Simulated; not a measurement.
**Mo: 7 runs along one coordinate**

System: Mo (I4mm, 8 atoms in the cell).
Method: DFT PBE, scalar-relativistic, plane waves, PAW, no spin polarisation.

The 7 runs differ only in the geometry, by a shift of atoms along one path in a fixed cell. The shift s is measured from run 4: Mo1 moves along the Cartesian direction (−1.00, 0.00, 0.00). The structure derives from an entry of the Crystallography Open Database.

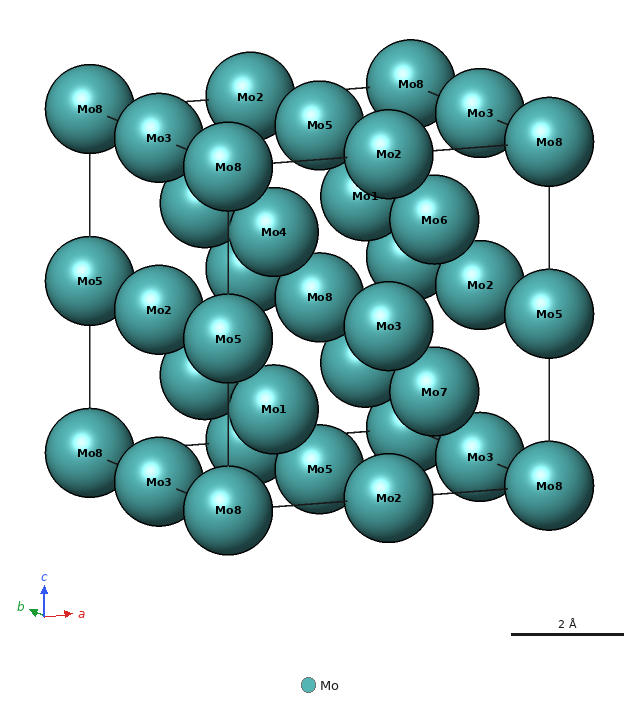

Figure 1. The structure of run 4 (spheres-only view of the cell 2 times as large as that of the calculation, set on its symmetry axes, seen slightly off an axis; atoms are numbered from 1 in the order of the input). An atom can appear more than once, as a periodic image.

## Input of run 4
```yaml
crystal:
  lattice:
    - [-3.142, -3.142, 3.142]
    - [-3.142, 3.142, -3.142]
    - [3.142, -3.142, -3.142]
  atoms:
    - { symbol: Mo, position: [0.4840865691, 0.4840865691, 0.5] }
    - { symbol: Mo, position: [0.0, 0.5, 0.5] }
    - { symbol: Mo, position: [0.5, 0.0, 0.5] }
    - { symbol: Mo, position: [0.0, 0.0, 0.5] }
    - { symbol: Mo, position: [0.5, 0.5, 0.0] }
    - { symbol: Mo, position: [0.0, 0.5, 0.0] }
    - { symbol: Mo, position: [0.5, 0.0, 0.0] }
    - { symbol: Mo, position: [0.0, 0.0, 0.0] }
basis:
  ecutwfc: 420
kpoints:
  mp_grid: { grid: [12, 12, 12] }
hamiltonian:
  xc: pbe
scf:
  occupations: { method: gaussian, width: 0.15 }
output:
  forces: true
  stress: true
  eigenvalues: true
```

Command:
```bash
dft run input.yaml --threads 2 --pin off --max-ram 5120MiB --backend cpu --events-out ev --progress --plain --runs-dir out
```

Run 3 differs from it as follows:
```diff
-    - { symbol: Mo, position: [0.4840865691, 0.4840865691, 0.5] }
+    - { symbol: Mo, position: [0.4777211967, 0.4777211967, 0.5] }
```

## Results, with one run withheld

```tsv
run	shift s of Mo1 (Å)	free energy per atom, from the lowest run given (meV)	pressure (GPa)	force along the path (eV/Å)
1	−0.0800	25.07	5.72	2.373
2	−0.0600	19.48	5.54	2.098
3	−0.0400	?	?	?
4	0.0000	6.77	5.12	1.295
5	0.0400	1.61	4.95	0.773
6	0.1400	0.00	4.89	−0.514
7	0.2200	10.34	5.24	−1.560
```

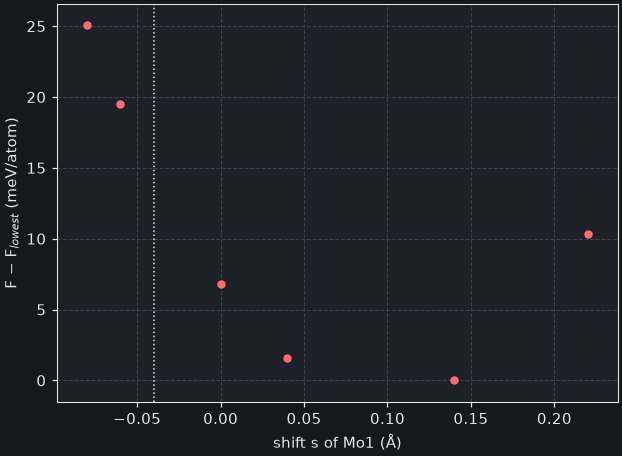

Figure 2. Free energy per atom of the runs given; the dotted line marks run 3.

Estimate the energy of run 3 from the others.

A cubic polynomial in the coordinate, fitted to the 6 runs given, misses them by at most 0.02 meV per atom. With x = s − 0.0433, it reads F = 1.2788 − 91.65 x + 815.84 x² − 39.846 x³ (meV per atom). At run 3 it gives 14.60 meV per atom, and the run itself gives 14.57. The slope of the fit gives a force −dF/ds of 1.827 eV/Å along the path (summed over the atoms that move), and the printed forces give 1.827 eV/Å. The fit has its minimum at s = 0.0997 Å.

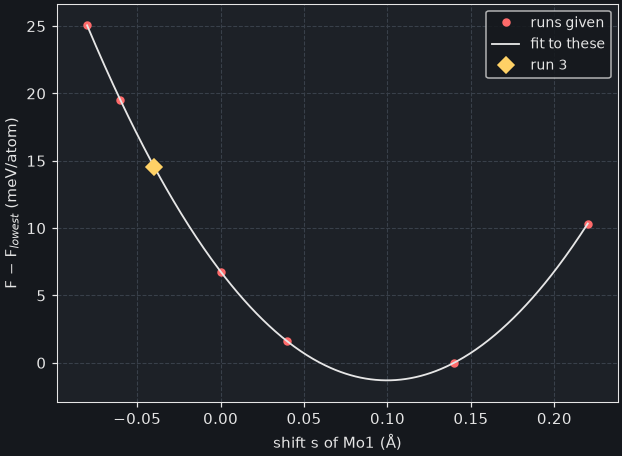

Figure 3. The fit and the withheld run.

## Output, shortened to warnings, some set-up lines, iterations and results (run 3)
```
Basis set: ecut = 420 eV, 2491 PW (Γ), exchange–correlation on 80×80×80 points (8 copies of the dense FFT grid, shifted against one another)
Symmetry: 8 space group operations
k-points: 163 of 1728 (time reversal used)
Initial density: superposition of atomic densities (neutral atoms: chi_scale 0, normalization atom), corrected by the library's trained network
[...]
SCF iter   1: F=—  HF=-39648.039453 eV  |F-HF|=—  |Δ(HF+E_count)|=         —  Δρ=3.10e-3  dr2=5.43e-3  ethr=1.77e-3  ⟨swp⟩=4.2  Hψ=34976  notcnv=0
SCF iter   2: F=—  HF=-39648.041431 eV  |F-HF|=—  |Δ(HF+E_count)|=   1.98e-3  Δρ=1.87e-3  dr2=2.15e-3  ethr=4.85e-6  ⟨swp⟩=2.7  Hψ=22247  notcnv=0
SCF iter   3: F=—  HF=-39648.041269 eV  |F-HF|=—  |Δ(HF+E_count)|=   1.62e-4  Δρ=1.97e-4  dr2=1.24e-5  ethr=1.92e-6  ⟨swp⟩=2.0  Hψ=13587  notcnv=0
SCF iter   4: F=—  HF=-39648.041274 eV  |F-HF|=—  |Δ(HF+E_count)|=   5.34e-6  Δρ=4.29e-5  dr2=1.22e-6  ethr=1.10e-8  ⟨swp⟩=2.1  Hψ=19470  notcnv=0
SCF iter   5: F=-39648.041275 eV  HF=-39648.041275 eV  |F-HF|=4.57e-9  |Δ(HF+E_count)|=   3.05e-7  Δρ=7.12e-6  dr2=3.12e-8  ethr=1.09e-9  ⟨swp⟩=1.4  Hψ=12046  notcnv=0
SCF iter   6: F=-39648.041275 eV  HF=-39648.041275 eV  |F-HF|=3.49e-10  |Δ(HF+E_count)|=   8.61e-9  Δρ=1.39e-6  dr2=1.37e-9  ethr=2.78e-11  ⟨swp⟩=5.5  Hψ=36485  notcnv=0
SCF 1 converged in 6 iterations: F = -39648.041275 eV  dr2 = 1.37e-9
SCF converged after 6 iterations
Free energy (F): -39648.041275 eV
Harris-Foulkes:  -39648.041275 eV  (|F-HF|=3.49e-10)
Internal energy: -39647.981607 eV  (E = F + TS)
E sigma→0 (E₀):  -39648.011441 eV
Entropy (-TS):   -0.059667 eV (-7.458 meV/atom)
Fermi energy:    21.317857 eV
--- Per-component energies (eV) ---
  E_band       = -417.877122
  E_kinetic    = 3532.191456
  E_local      = -6239.199711  (includes V_loc(G=0)·N_el)
  E_nonlocal   = 1141.620231
  E_hartree    = 2067.270256
  E_xc         = -1470.232369
  E_vxc        = -1835.218654  (∫ρ·V_xc dr)
  E_paw        = -25610.257427  (= ΣΔE_a)
  E_vpaw       = -1151.812488  (= ΣTr[D̂ρ^β])
  E_aug_tail   = 0.000327  (compensation charges beyond the density's cutoff)
  E_ewald      = -13069.374371
  E_smearing   = -0.059667  (= −TS)
  E_closure    = 0.000000  (closes the sum)
  Σ components = -39648.041275   (vs F -39648.041275, Δ=0.00e0)
--- Forces (eV/Å), atoms counted from 1 ---
  atom   1  Mo    -1.82713782    -0.00000000     0.00000000
  atom   2  Mo     0.17976882     0.22144082    -0.22144082
  atom   3  Mo     0.17976882    -0.22144082     0.22144082
  atom   4  Mo     0.90876555     0.00000000     0.00000000
  atom   5  Mo     0.17976882    -0.22144082    -0.22144082
  atom   6  Mo     0.09964877     0.00000000     0.00000000
  atom   7  Mo     0.09964877    -0.00000000    -0.00000000
  atom   8  Mo     0.17976882     0.22144082     0.22144082
  max |Σ_I F_I| component: 5.39e-7 eV/Å
--- Stress (GPa, compression-positive) ---
        5.902434       0.000000      -0.000000
        0.000000       5.114338       0.000000
        0.000000       0.000000       5.114338
  P = ⅓ Tr σ = 5.3770 GPa (53.770 kbar)
```

Timing: 7 timed runs behind this (PBE single point; inputs of 8 atoms) took 21 to 50 s of wall time each (median 29 s), on 2 threads of virtual AMD Turin (Zen 5). The hosts were shared, so the times are rough. The program was a development build.
